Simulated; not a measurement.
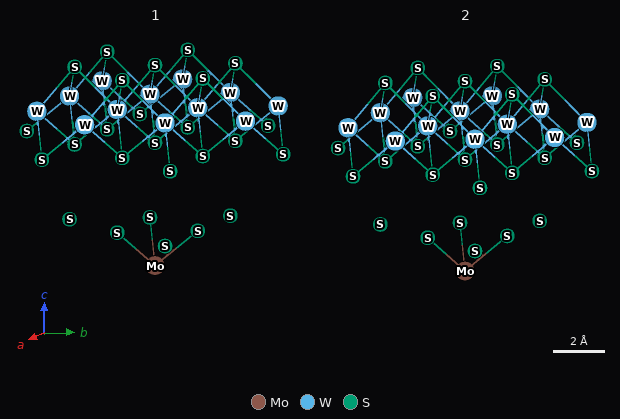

Two geometries of solid MoWS$_{4}$ (set up in P3m1), drawn at one scale. One is the start of a relaxation, the other its converged end. A ball-and-stick model of the atoms within 5.8 Å of the atom that moves most (axes of the 2 × 2 repeat of the cell, outlined in the plane, without the vacuum), seen slightly off an axis.

All numbers below come from an electronic-structure code, DFT PBE+D3(BJ), scalar-relativistic, plane waves, PAW. Set-up: plane-wave cutoff 420 eV; k-point mesh 12 × 12 × 1; occupations gaussian; smearing width 0.02 eV; no spin polarisation; cell and atoms relaxed; force threshold 0.02 eV/Å; at most 70 steps.

Which of the two is the end point?

Answer. Structure 2 is the relaxed one. The largest moves relative to the cell and the layer's centre, 0.68 Å, are those of S atoms. By element the largest moves are S 0.68 Å, W 0.66 Å, Mo 0.66 Å. In the plane the drawn cell goes a 6.369 → 6.306 Å (−1.0 %), b 6.369 → 6.306 Å (−1.0 %). Some distances before and after: W–W 3.185 → 3.153 Å, Mo–S 2.406 → 2.400 Å. The space group stays P3m1 (No. 156). Over 4 accepted moves (6 points after the start) the energy falls by 12.9 meV per atom. Largest force component: 0.22 eV/Å at the start, 0.0039 eV/Å at the end. The line search rejected the trial step at point 3 of the run, counted from 0. The SCF was repeated once at an unchanged geometry on a basis and grid sized afresh for the cell, which shifted the energy by 0.2 meV per atom at most.

Cost: the PBE+D3(BJ) cell relaxation behind this (12 atoms in its input) took 2.6 min (wall time) on 2 threads of AMD EPYC 7R13 (Zen 3), with a peak memory of 0.84 GiB. Command: `dft run input.yaml --threads 2 --pin off --max-ram 5120MiB --backend cpu --events-out ev --progress --plain --runs-dir out`. The host was shared, and the program was a development build.
